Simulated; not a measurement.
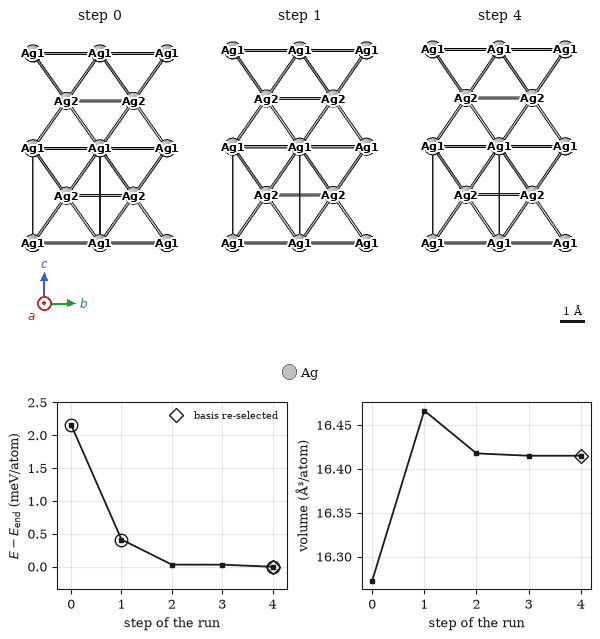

Frames of a relaxation of solid Ag (set up in Immm), marked on the history of the run. Style: ball-and-stick. Shown: the cell of the calculation, repeated 1 × 2 × 2 with one cell outlined, along the a axis.

Case: uniaxial strain along a of -4.5 %; b, c and atoms relaxed.

All numbers below come from an electronic-structure code, DFT PBEsol, scalar-relativistic, plane waves, PAW. Set-up: plane-wave cutoff 420 eV; k-point mesh 18 × 18 × 14; occupations gaussian; smearing width 0.1 eV; no spin polarisation; cell relaxed at fixed a, angles; force threshold 0.008 eV/Å; at most 40 steps.

Question: What happens along the run?

Answer: After 3 accepted moves (4 points after the start) the energy has fallen by 2.2 meV per atom. All forces vanish by symmetry, so only the cell relaxes. The pressure goes from 3.40 to 2.21 GPa. The SCF was repeated once at an unchanged geometry on a basis and grid sized afresh for the cell, which shifted the energy by less than 0.05 meV per atom at most. The atoms keep their places relative to the cell (all moves are under 0.005 Å). The volume changes by +0.9 %, with a unchanged at 2.738 Å, b 2.899 → 2.864 Å (−1.2 %), c 4.100 → 4.186 Å (+2.1 %). Among the contacts that change: Ag1–Ag1 2.899 → 2.864 Å, Ag1–Ag2 2.860 → 2.882 Å. The space group stays Immm (No. 71). The run took 59 s on 1 thread of Intel(R) Xeon(R) 6975P-C (Granite Rapids), on a shared host, peak memory 0.75 GiB. Energy changes below include the shifts from bases selected anew. From step 0 to 1: volume +1.2 %, energy −1.7 meV per atom. From step 1 to 4: volume −0.3 %, energy −0.4 meV per atom.

| step | E − E(0), meV/atom | pressure, GPa | volume, Å³/atom | note |
| --- | --- | --- | --- | --- |
| 0 | 0.00 | 3.40 | 16.272 |  |
| 1 | -1.75 | 1.86 | 16.466 |  |
| 2 | -2.13 | 2.19 | 16.418 |  |
| 3 | -2.13 | 2.21 | 16.415 |  |
| 4 | -2.16 | 2.21 | 16.415 | same geometry, new basis |
